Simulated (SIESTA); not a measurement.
**TiAl: 7 runs along one coordinate**

System: TiAl (P-6m2, 2 atoms in the cell).
Method: Kohn-Sham DFT of a periodic cell, LDA, PseudoDojo 0.4 standard, converted to PSML, no spin polarisation (SIESTA 5.4.2).

The 7 runs differ only in the geometry, by an even scaling of the cell at fixed fractional positions. The structure derives from a Materials Project entry.

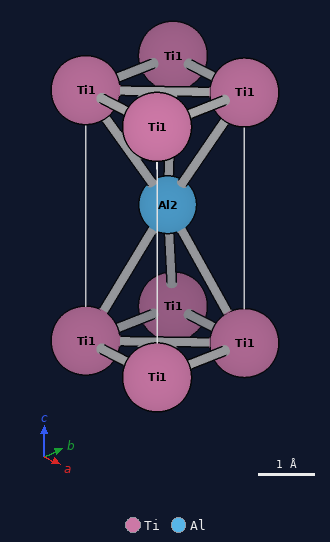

Figure 1. The structure of run 4 (ball-and-stick view of the cell of the calculation, seen at an oblique angle; atoms are numbered from 1 in the order of the input). An atom can appear more than once, as a periodic image.

## Input of run 4
```
SystemName                      TiAl
SystemLabel                     TiAl
NumberOfSpecies                 2
NumberOfAtoms                   2
%block ChemicalSpeciesLabel
  1  22 Ti
  2  13 Al
%endblock ChemicalSpeciesLabel

LatticeConstant                 1.0 Ang
%block LatticeVectors
     2.8672622327     0.0000000000     0.0000000000
    -1.4336311163     2.4831219328     0.0000000000
     0.0000000000     0.0000000000     4.6780830000
%endblock LatticeVectors
AtomicCoordinatesFormat         Fractional
%block AtomicCoordinatesAndAtomicSpecies
     0.0000000000     0.0000000000     0.0000000000  1  Ti
     0.3333333333     0.6666666667     0.5000000000  2  Al
%endblock AtomicCoordinatesAndAtomicSpecies

%block kgrid.MonkhorstPack
   11   0   0  0.0
    0  11   0  0.0
    0   0   6  0.0
%endblock kgrid.MonkhorstPack
XC.Functional                   LDA
XC.Authors                      PW92
PAO.BasisSize                   DZP
PAO.EnergyShift                 0.003 Ry
Mesh.Cutoff                     800 Ry
OccupationFunction              FD
ElectronicTemperature           0.05 eV
MaxSCFIterations                120
SCF.MustConverge                false
SCF.Mixer.Method                Pulay
SCF.Mixer.Weight                0.25
SCF.Mixer.History               8
SCF.DM.Tolerance                5.0e-05
SCF.H.Tolerance                 1.0e-03 eV
WriteForces                     true
Charge.Mulliken                 end
%block PAO.Basis
  Ti 5
  n=3 0 2
    3.157 0.000
  n=4 0 2
    8.686 0.000
  n=3 1 2
    3.575 0.000
  n=4 1 1
    8.686
  n=3 2 2
    6.229 0.000
%endblock PAO.Basis
```

Command:
```bash
siesta < TiAl.fdf > TiAl.out 2>&1
```

Run 3 differs from it as follows:
```diff
-     2.8672622327     0.0000000000     0.0000000000
-    -1.4336311163     2.4831219328     0.0000000000
-     0.0000000000     0.0000000000     4.6780830000
+     2.8480182822     0.0000000000     0.0000000000
+    -1.4240091410     2.4664561828     0.0000000000
+     0.0000000000     0.0000000000     4.6466855238
```

## Results, with one run withheld

| run | volume per atom (Å³) | free energy per atom, from the lowest run given (meV) | pressure (GPa) |
| --- | --- | --- | --- |
| 1 | 15.654 | 0.00 | 0.96 |
| 2 | 15.987 | 0.65 | −1.52 |
| 3 | 16.320 | ? | ? |
| 4 | 16.653 | 16.17 | −5.78 |
| 5 | 16.986 | 30.14 | −7.62 |
| 6 | 17.320 | 47.75 | −9.26 |
| 7 | 17.653 | 68.64 | −10.78 |

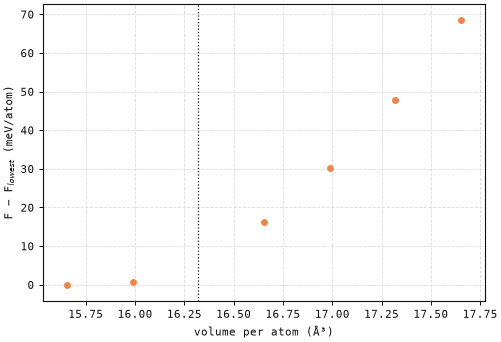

Figure 2. Free energy per atom of the runs given; the dotted line marks run 3.

Fit the runs given and predict run 3.

A cubic polynomial in V^(−2/3) (the Birch–Murnaghan form), fitted to the 6 runs given, misses them by at most 0.02 meV per atom. With x = V^(−2/3) − 0.15316 Å⁻², it reads F = 17.277 − 6080.2 x + 5.2618e+05 x² − 3.7299e+05 x³ (meV per atom). At run 3 it gives 6.20 meV per atom, and the run itself gives 6.21. The slope of the fit gives a pressure −dF/dV of −3.77 GPa there, and the run prints −3.75 GPa. The fit has its minimum at 15.777 Å³ per atom, where V d²F/dV² gives 119 GPa. Cell shape and fractional positions are held, so this is the stiffness under even scaling; the relaxed bulk modulus wasn't computed.

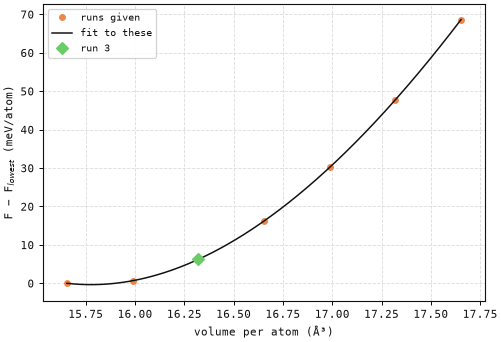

Figure 3. The fit and the withheld run.

## Some lines of the output (run 3)
```
[...]
outcell: Cell volume (Ang**3)        :     32.6407
stepf: Fermi-Dirac step function
siesta: Etot    =     -1678.801781
siesta: FreeEng =     -1678.821224
        iscf     Eharris(eV)        E_KS(eV)     FreeEng(eV)     dDmax    Ef(eV) dHmax(eV)
siesta: E_KS(eV) =            -1679.4094
siesta: E_KS - E_eggbox =     -1679.4094
siesta: Etot    =     -1679.409447
siesta: FreeEng =     -1679.432283
siesta:         Fermi =      -7.291132
siesta: Cell volume =         32.640700 Ang**3
    Orbital volume contribution        =           3.324666 eV
```

Notes: Points of doubt noted for this run: mulliken charges of long orbitals. With a small basis of atomic orbitals these values can differ much from converged plane-wave results.

Time and hardware: 7 timed runs behind this (LDA single point; inputs of 2 atoms) took 2.2 to 2.4 min of wall time each (median 2.3 min), on one thread of Arm Neoverse V1. The hosts were shared with other jobs.
